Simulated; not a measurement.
A series of calculations on CrB2

**1. Vibrations**

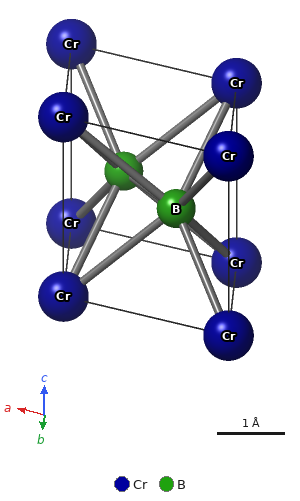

Normal modes of crystalline CrB$_{2}$, space group P6/mmm (No. 191), at the zone centre. A ball-and-stick model of the cell of the calculation, seen from a free direction.

The calculation used an electronic-structure code, DFT PBEsol, scalar-relativistic, plane waves, PAW. Set-up: plane-wave cutoff 420 eV; k-point mesh 18 × 18 × 14; occupations gaussian; smearing width 0.2 eV; collinear spin.

The frequencies depend somewhat on the k-mesh and the smearing.

Question: Which optical modes does it have, at what frequencies, and is it stable there?

Answer: The calculation's cell holds 3 atoms, so there are 6 optical modes, in 4 levels. The optical modes span E₁u + A₂u + B₁g + E₂g. No level is unstable.

| level | symmetry | frequency (cm⁻¹) | activity |
| --- | --- | --- | --- |
| 1 | E₁u | 428 | infrared-active |
| 2 | A₂u | 446 | infrared-active |
| 3 | B₁g | 540 | silent |
| 4 | E₂g | 947 | Raman-active |

The crystal is a metal, so free carriers screen the infrared response.

The modes drawn as arrows (one member of each degenerate set):

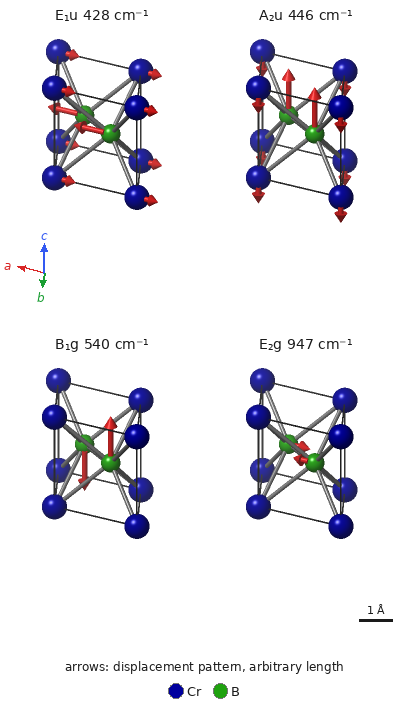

**2. One mode**

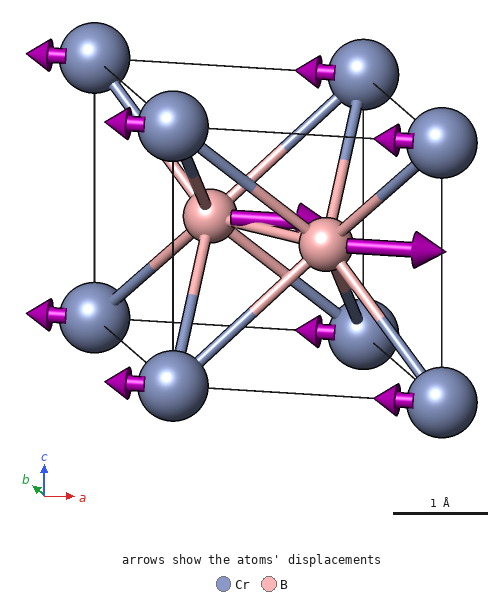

One vibrational mode of a crystal of CrB$_{2}$ at the zone centre. The purple arrows are the displacements of the atoms (eigenvector over the root of the mass), of arbitrary overall length and sign. Style: ball-and-stick. Shown: the cell of the calculation, slightly off an axis.

Computed with DFT LDA, scalar-relativistic, plane waves, PAW.

Input file:
```yaml
crystal:
  lattice:
    - [2.9461135853, 0.0, 0.0]
    - [-1.4730567926, 2.5514092073, 0.0]
    - [0.0, 0.0, 2.8630350355]
  atoms:
    - { symbol: Cr, position: [0.0, 0.0, 0.0] }
    - { symbol: B, position: [0.3333333333, 0.6666666667, 0.5] }
    - { symbol: B, position: [0.6666666667, 0.3333333333, 0.5] }
basis:
  ecutwfc: 420
kpoints:
  mp_grid: { grid: [18, 18, 14] }
hamiltonian:
  xc: lda
scf:
  occupations: { method: fermi_dirac, width: 0.15 }
output:
  eigenvalues: true
phonons:
  method: dfpt
  eigenvectors: true
```

Launched with:
```bash
dft run input.yaml --threads 1 --pin off --max-ram 3072MiB --backend cpu --events-out ev --progress --plain --runs-dir out
```

The frequencies depend somewhat on the k-mesh and the smearing.

Q: Give the symmetry, activity and frequency of this mode.

A: This is the E₁u mode (doubly degenerate; one member of the set is drawn) at 441 cm⁻¹, the lowest optical level, infrared-active by symmetry. The B sublattice moves against the Cr sublattice, along a; the kinetic energy is shared as B 71 %, Cr 29 %. The crystal is a metal, so free carriers screen the infrared response.

Limits of the set-up: an element that often carries a moment was run without spin polarisation.

**3. Softest mode**

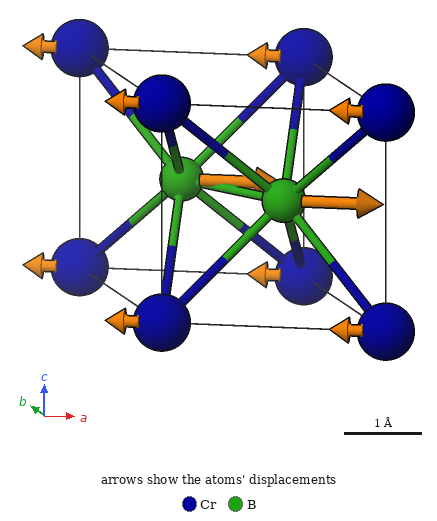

The lowest optical mode of solid CrB$_{2}$ at 1.02 times its rest volume, space group P6/mmm (No. 191), at the zone centre. The orange arrows give the relative displacements of the atoms. The picture is a ball-and-stick view of the cell of the calculation, seen slightly off an axis.

All numbers below come from an electronic-structure code, DFT PBEsol, scalar-relativistic, plane waves, PAW.

The input:
```yaml
crystal:
  lattice:
    - [2.9646613764, 0.0, 0.0]
    - [-1.4823306882, 2.5674720656, 0.0]
    - [0.0, 0.0, 2.9695484885]
  atoms:
    - { symbol: Cr, position: [0.0, 0.0, 0.0], spin: 0.79 }
    - { symbol: B, position: [0.3333333333, 0.6666666667, 0.5] }
    - { symbol: B, position: [0.6666666667, 0.3333333333, 0.5] }
basis:
  ecutwfc: 420
kpoints:
  mp_grid: { grid: [18, 18, 14] }
hamiltonian:
  xc: pbesol
scf:
  occupations: { method: gaussian, width: 0.2 }
output:
  eigenvalues: true
  populations: true
magnetization:
  spin_polarized: true
phonons:
  method: dfpt
  eigenvectors: true
```

Run as
```bash
dft run input.yaml --threads 1 --pin off --max-ram 3072MiB --backend cpu --events-out ev --progress --plain --runs-dir out
```

The frequencies depend somewhat on the k-mesh and the smearing.

> Is this crystal at a minimum with respect to the drawn distortion?

Yes: this softest mode has a real frequency, and so have all others here. That speaks for this wave vector alone: the rest of the zone wasn't checked in this run. This is the E₁u mode (doubly degenerate; one member of the set is drawn) at 412 cm⁻¹, the lowest optical level, infrared-active by symmetry. The B sublattice moves against the Cr sublattice, along a; the kinetic energy is shared as B 71 %, Cr 29 %. The crystal is a metal, so free carriers screen the infrared response.

Time and hardware: 3 timed runs behind this needed 2.5 to 3.5 min of wall time each, on one thread of various Arm Neoverse processors. Among them: LDA phonon run, 2.5 min; PBEsol phonon run, 2.6 min. This isn't a like-for-like benchmark. The hosts were shared with other jobs. The program was a development build.
